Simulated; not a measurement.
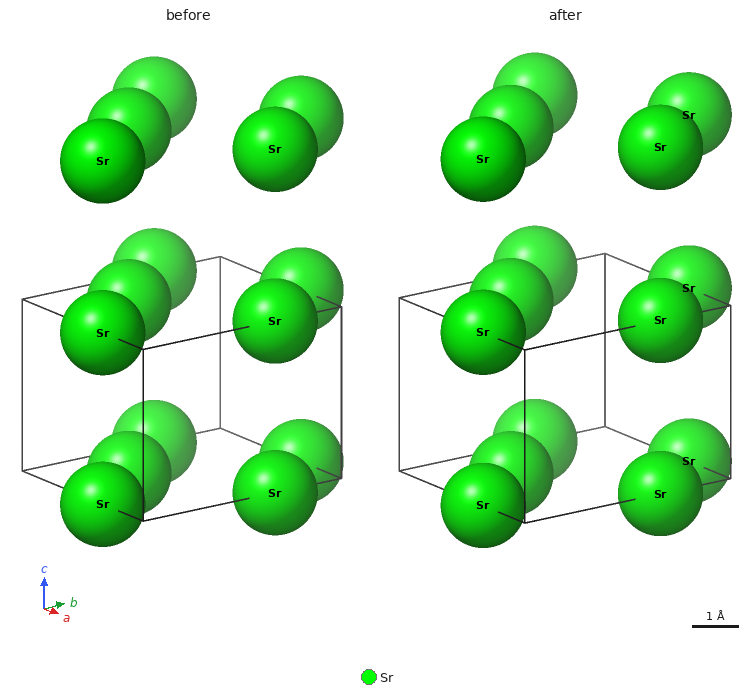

Left: a symmetric starting cell of Sr. Right: the same structure after one change, at the same scale. Style: spheres-only. Shown: the cell of the calculation, repeated 1 × 1 × 2 with one cell outlined, slightly off an axis.

All numbers below come from DFT PBEsol, scalar-relativistic, plane waves, PAW. Settings: plane-wave cutoff 420 eV; k-point mesh 9 × 9 × 12; occupations gaussian; smearing width 0.1 eV; no spin polarisation.

**What distinguishes the right structure from the left one?**

The cell is strained by +0.8 % along c and +3.8 % across it (volume +8.7 %) and atoms are displaced by 0.03 Å relative to the cell. No relaxation follows. The starting cell wasn't computed here and needn't be at equilibrium, so the pressure needn't be due to the change alone.

**How do the computed properties respond?**

The pressure is −1.1 GPa (not all of it need come from the change, since the unchanged cell can be under pressure at this level too). The principal stresses (compression positive) are −0.2 GPa along c and −1.6 GPa across it. The largest forces, 0.058 eV/Å, act on 3 Sr atoms of the calculation's cell. The forces point straight back along the displacements (cosine −1.00). Some distances before and after: Sr–Sr 4.090 → 4.288 Å, Sr–Sr 4.074 → 4.179 to 4.241 Å, Sr–Sr 3.817 → 3.849 Å. The space group (tolerance 0.01 Å) goes from P-62m (No. 189) to P-6 (No. 174).

Cost: the PBEsol single point behind this (3 atoms in its input) needed 53 s of wall time on one thread (processor not recorded). The program was a development build.
